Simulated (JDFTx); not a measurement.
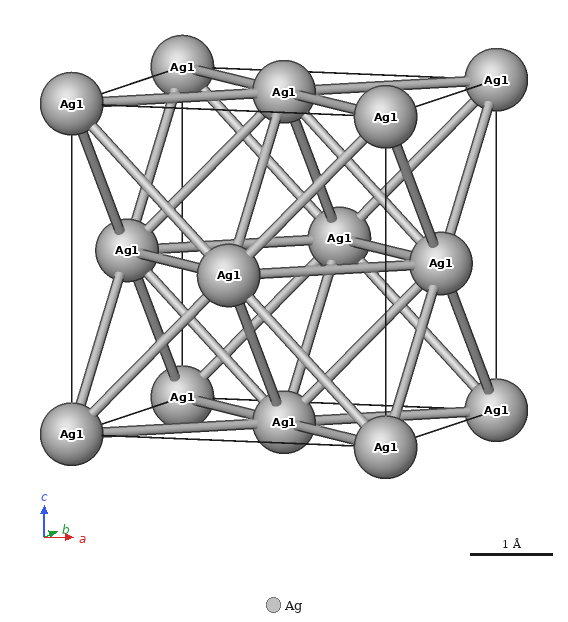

The structure as given in the input (ball-and-stick view of the cell 4 times as large as that of the calculation, set on its symmetry axes, seen slightly off an axis; atoms are numbered from 1 in the order of the input). An atom can appear more than once, as a periodic image. Near neighbours in the periodic cell (some may lie outside the picture): Ag has 12 Ag at 2.89 Å.

**Run report: Ag, geometry relaxation (part 1 of 2)**

System: Ag (1 atom in the cell).
Method: Kohn-Sham DFT of a periodic cell, PBE, unnamed-code-NC-PBE, no spin polarisation (JDFTx 1.7.0 (patched build)).

The structure derives from an entry of the Crystallography Open Database.

### The input
```
lattice \
    0.0000000000     3.8602380411     3.8602380411 \
    3.8602380411     0.0000000000     3.8602380411 \
    3.8602380411     3.8602380411     0.0000000000
coords-type Lattice
ion Ag     0.0000000000     0.0000000000     0.0000000000 1

ion-species pseudo/Ag.upf
elec-cutoff 36
elec-ex-corr gga-PBE
kpoint-folding 11 11 11
elec-smearing Fermi 0.0018374661
elec-n-bands 15
electronic-SCF nIterations 100 energyDiffThreshold 1e-09
electronic-minimize nIterations 30 energyDiffThreshold 1e-7
forces-output-coords Cartesian
lattice-minimize nIterations 40 energyDiffThreshold 1e-6

dump-name run.$VAR
dump End Ecomponents EigStats BandEigs Kpoints Forces Stress ElecDensity Dtot KEdensity
```

Run as:
```bash
jdftx -c 1 -i Ag.in -o Ag.out
```

### Log
```
*************** JDFTx 1.7.0 (patched build) ***************

Input parsed successfully to the following command list (including defaults):
[... the input with its defaults ...]

---------- Setting up symmetries ----------

Found 48 point-group symmetries of the bravais lattice
Found 48 space-group symmetries with basis
Applied RMS atom displacement 0 bohrs to make symmetries exact.

---------- Initializing the Grid ----------
R =
[            0      3.86024      3.86024  ]
[      3.86024            0      3.86024  ]
[      3.86024      3.86024            0  ]
unit cell volume = 115.046
G =
[  -0.813834   0.813834   0.813834  ]
[   0.813834  -0.813834   0.813834  ]
[   0.813834   0.813834  -0.813834  ]
Minimum fftbox size, Smin = [  32  32  32  ]
Chosen fftbox size, S = [  32  32  32  ]

---------- Exchange Correlation functional ----------
Initalized PBE GGA exchange.
Initalized PBE GGA correlation.

---------- Setting up pseudopotentials ----------
Width of ionic core gaussian charges (only for fluid interactions / plotting) set to 0

Reading pseudopotential file 'pseudo/Ag.upf':
  'Ag' pseudopotential, 'PBE' functional
  the unnamed code make-channels, of a published file: Generated using ONCVPSP code by D. R. Hamann

Initialized 1 species with 1 total atoms.

Folded 1 k-points by 11x11x11 to 1331 k-points.

---------- Setting up k-points, bands, fillings ----------
Reduced to 56 k-points under symmetry.
Computing the number of bands and number of electrons
Calculating initial fillings.
nElectrons:  19.000000   nBands: 15   nStates: 56

----- Setting up reduced wavefunction bases (one per k-point) -----
average nbasis = 1186.806 , ideal nbasis = 1186.916

---------- Setting up ewald sum ----------
Optimum gaussian width for ewald sums = 1.967960 bohr.
Real space sum over 2197 unit cells with max indices [  6  6  6  ]
Reciprocal space sum over 2197 terms with max indices [  6  6  6  ]

---------- Allocating electronic variables ----------
Initializing wave functions:  linear combination of atomic orbitals
Note: number of bands (15) exceeds available atomic orbitals (10)
Ag pseudo-atom occupations:   s ( 2 1 )  p ( 6 )  d ( 10 )
	FillingsUpdate:  mu: +0.643486557  nElectrons: 19.000000
LCAOMinimize: Iter:   0  F: -147.2697328423102192  |grad|_K:  1.919e-03  alpha:  1.000e+00
	FillingsUpdate:  mu: +0.658136205  nElectrons: 19.000000
LCAOMinimize: Iter:   1  F: -147.2801998727807415  |grad|_K:  1.047e-04  alpha:  5.011e-01  linmin:  2.771e-01  cgtest: -1.042e+00
LCAOMinimize: 	Bad step direction: g.d > 0.
[... 8 lines of inner loops ...]
LCAOMinimize: Encountered beta<0, resetting CG.
	FillingsUpdate:  mu: +0.657310571  nElectrons: 19.000000
LCAOMinimize: Iter:   5  F: -147.2802343542101653  |grad|_K:  5.249e-08  alpha:  5.251e-01  linmin:  1.216e-03  cgtest: -5.578e-03
LCAOMinimize: Converged (|Delta F|<1.000000e-06 for 2 iters).

--------- Lattice Minimization ---------

-------- Electronic minimization -----------
Will mix electronic density at each iteration.
	FillingsUpdate:  mu: +0.657310571  nElectrons: 19.000000
	FillingsUpdate:  mu: +0.650054661  nElectrons: 19.000000
SCF: Cycle:  0   F: -147.288254860845143   dF: -8.021e-03   |Residual|: 2.647e-02   |deigs|: 7.761e-02
	FillingsUpdate:  mu: +0.651247193  nElectrons: 19.000000
SCF: Cycle:  1   F: -147.288747844230784   dF: -4.930e-04   |Residual|: 5.525e-03   |deigs|: 7.377e-03
	FillingsUpdate:  mu: +0.651091291  nElectrons: 19.000000
SCF: Cycle:  2   F: -147.288751716950088   dF: -3.873e-06   |Residual|: 2.275e-03   |deigs|: 4.853e-04
	FillingsUpdate:  mu: +0.650935715  nElectrons: 19.000000
SCF: Cycle:  3   F: -147.288752592160790   dF: -8.752e-07   |Residual|: 4.676e-04   |deigs|: 3.557e-04
	FillingsUpdate:  mu: +0.650924926  nElectrons: 19.000000
SCF: Cycle:  4   F: -147.288752688827572   dF: -9.667e-08   |Residual|: 2.113e-04   |deigs|: 1.615e-04
	FillingsUpdate:  mu: +0.650918495  nElectrons: 19.000000
SCF: Cycle:  5   F: -147.288752723818334   dF: -3.499e-08   |Residual|: 2.762e-05   |deigs|: 1.578e-04
	FillingsUpdate:  mu: +0.650918541  nElectrons: 19.000000
SCF: Cycle:  6   F: -147.288752727778643   dF: -3.960e-09   |Residual|: 1.844e-05   |deigs|: 1.384e-04
	FillingsUpdate:  mu: +0.650919371  nElectrons: 19.000000
SCF: Cycle:  7   F: -147.288752728755298   dF: -9.767e-10   |Residual|: 8.990e-06   |deigs|: 1.258e-04
	FillingsUpdate:  mu: +0.650919303  nElectrons: 19.000000
SCF: Cycle:  8   F: -147.288752728996542   dF: -2.412e-10   |Residual|: 3.159e-06   |deigs|: 1.307e-04
SCF: Converged (|Delta E|<1.000000e-09 for 2 iters).

Setting wave functions to eigenvectors of Hamiltonian
# Lattice vectors:
R =
[            0      3.86024      3.86024  ]
[      3.86024            0      3.86024  ]
[      3.86024      3.86024            0  ]
unit cell volume = 115.046

# Strain tensor in Cartesian coordinates:
[            0            0            0  ]
[            0            0            0  ]
[            0            0            0  ]

# Stress tensor in Cartesian coordinates [Eh/a0^3]:
[ -0.000150652            0            0  ]
[            0 -0.000150652            0  ]
[            0            0 -0.000150652  ]

# Ionic positions in lattice coordinates:
ion Ag   0.000000000000000   0.000000000000000   0.000000000000000 1

# Forces in Cartesian coordinates:
force Ag   0.000000000000000  -0.000000000000000  -0.000000000000000 1

# Energy components:
   Eewald =     -107.1912658709665607
       EH =       35.3597109877851636
     Eloc =     -111.0627610870193962
      Enl =       -0.7520917254124934
      Exc =      -23.2040553029696319
 Exc_core =        7.6093655510138287
       KE =       51.9524450607582864
-------------------------------------
     Etot =     -147.2886523868108100
       TS =        0.0001003421857455
-------------------------------------
        F =     -147.2887527289965419

LatticeMinimize: Iter:   0  F: -147.288752728996542  |grad|_K:  6.172e-03

#--- Lowdin population analysis ---
# oxidation-state Ag +0.130

-------- Electronic minimization -----------
Will mix electronic density at each iteration.
	FillingsUpdate:  mu: +0.650919303  nElectrons: 19.000000
	FillingsUpdate:  mu: +0.649090029  nElectrons: 19.000000
SCF: Cycle:  0   F: -147.288789544489845   dF: -1.170e-06   |Residual|: 4.073e-04   |deigs|: 1.686e-04
	FillingsUpdate:  mu: +0.649120816  nElectrons: 19.000000
SCF: Cycle:  1   F: -147.288789741145138   dF: -1.967e-07   |Residual|: 1.869e-05   |deigs|: 2.404e-04
	FillingsUpdate:  mu: +0.649121322  nElectrons: 19.000000
SCF: Cycle:  2   F: -147.288789743882091   dF: -2.737e-09   |Residual|: 1.949e-05   |deigs|: 1.448e-04
	FillingsUpdate:  mu: +0.649121285  nElectrons: 19.000000
SCF: Cycle:  3   F: -147.288789744242422   dF: -3.603e-10   |Residual|: 1.670e-05   |deigs|: 8.368e-05
	FillingsUpdate:  mu: +0.649120717  nElectrons: 19.000000
SCF: Cycle:  4   F: -147.288789744061262   dF: +1.812e-10   |Residual|: 1.903e-05   |deigs|: 8.646e-05
	FillingsUpdate:  mu: +0.649121559  nElectrons: 19.000000
SCF: Cycle:  5   F: -147.288789744351476   dF: -2.902e-10   |Residual|: 3.825e-06   |deigs|: 1.034e-04
	FillingsUpdate:  mu: +0.649121720  nElectrons: 19.000000
SCF: Cycle:  6   F: -147.288789744361168   dF: -9.692e-12   |Residual|: 2.461e-06   |deigs|: 6.685e-05
SCF: Converged (|Delta E|<1.000000e-09 for 2 iters).

Setting wave functions to eigenvectors of Hamiltonian
LatticeMinimize: 	Wolfe criterion not satisfied: alpha: 1  (E-E0)/|gdotd0|: -0.971592  gdotd/gdotd0: 0.945301 (taking cubic step)

-------- Electronic minimization -----------
Will mix electronic density at each iteration.
	FillingsUpdate:  mu: +0.649121720  nElectrons: 19.000000
	FillingsUpdate:  mu: +0.645475075  nElectrons: 19.000000
SCF: Cycle:  0   F: -147.288856796842850   dF: -4.653e-06   |Residual|: 8.209e-04   |deigs|: 6.050e-05
	FillingsUpdate:  mu: +0.645537696  nElectrons: 19.000000
SCF: Cycle:  1   F: -147.288857576112576   dF: -7.793e-07   |Residual|: 4.471e-05   |deigs|: 2.419e-04
	FillingsUpdate:  mu: +0.645538077  nElectrons: 19.000000
SCF: Cycle:  2   F: -147.288857585692483   dF: -9.580e-09   |Residual|: 3.967e-05   |deigs|: 1.827e-05
	FillingsUpdate:  mu: +0.645538039  nElectrons: 19.000000
SCF: Cycle:  3   F: -147.288857586854931   dF: -1.162e-09   |Residual|: 3.331e-05   |deigs|: 1.160e-05
	FillingsUpdate:  mu: +0.645537097  nElectrons: 19.000000
SCF: Cycle:  4   F: -147.288857586155814   dF: +6.991e-10   |Residual|: 3.672e-05   |deigs|: 1.739e-05
	FillingsUpdate:  mu: +0.645538612  nElectrons: 19.000000
SCF: Cycle:  5   F: -147.288857587196759   dF: -1.041e-09   |Residual|: 7.309e-06   |deigs|: 1.596e-05
	FillingsUpdate:  mu: +0.645538943  nElectrons: 19.000000
SCF: Cycle:  6   F: -147.288857587220889   dF: -2.413e-11   |Residual|: 7.166e-06   |deigs|: 9.219e-06
	FillingsUpdate:  mu: +0.645538878  nElectrons: 19.000000
SCF: Cycle:  7   F: -147.288857587236521   dF: -1.563e-11   |Residual|: 4.092e-06   |deigs|: 5.559e-06
SCF: Converged (|Delta E|<1.000000e-09 for 2 iters).

Setting wave functions to eigenvectors of Hamiltonian
# Lattice vectors:
R =
[            0      3.86873      3.86873  ]
[      3.86873            0      3.86873  ]
[      3.86873      3.86873            0  ]
unit cell volume = 115.807

# Strain tensor in Cartesian coordinates:
[    0.0021992            0            0  ]
[            0    0.0021992            0  ]
[            0            0    0.0021992  ]

# Stress tensor in Cartesian coordinates [Eh/a0^3]:
[   -0.0001256            0            0  ]
[            0   -0.0001256            0  ]
[            0            0   -0.0001256  ]

# Ionic positions in lattice coordinates:
ion Ag   0.000000000000000   0.000000000000000   0.000000000000000 1

# Forces in Cartesian coordinates:
force Ag   0.000000000000000   0.000000000000000  -0.000000000000000 1

# Energy components:
   Eewald =     -106.9560483034935743
       EH =       35.5029584689183437
     Eloc =     -111.4399969429241679
      Enl =       -0.7534326519433148
      Exc =      -23.2023745317055337
 Exc_core =        7.6093652366425353
       KE =       51.9507762526369490
-------------------------------------
     Etot =     -147.2887524718687473
       TS =        0.0001051153677735
-------------------------------------
        F =     -147.2888575872365209

LatticeMinimize: Iter:   1  F: -147.288857587236521  |grad|_K:  5.180e-03  alpha:  3.000e+00  linmin: -1.000e+00

#--- Lowdin population analysis ---
# oxidation-state Ag +0.129
```
